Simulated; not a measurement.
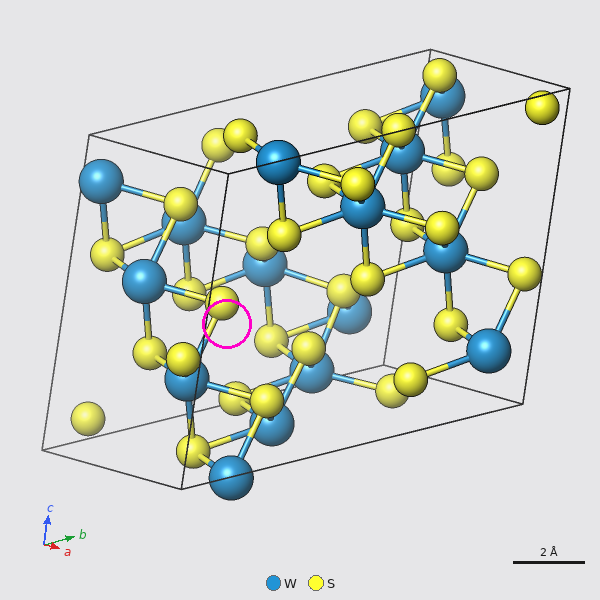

An orthographic ball-and-stick view of the structure, slightly off an axis. The parallelepiped is the supercell. The host is WS2, in a cell of 39 sites, and the cell carries a charge of -3. A ring marks the defect's site.

> Identify the point defect.

A tungsten vacancy. Around the empty site lie six S at about 2.4 to 2.5 Å.

The atoms were relaxed in the host's cell with DFT PBE, scalar-relativistic, plane waves, PAW.

Run time: the PBE relaxation behind this (38 atoms in its input) needed 20 min (wall time) on 4 threads of Arm Neoverse V1, with a peak memory of 3.6 GiB. The machine was shared with other jobs. The program was a development build.
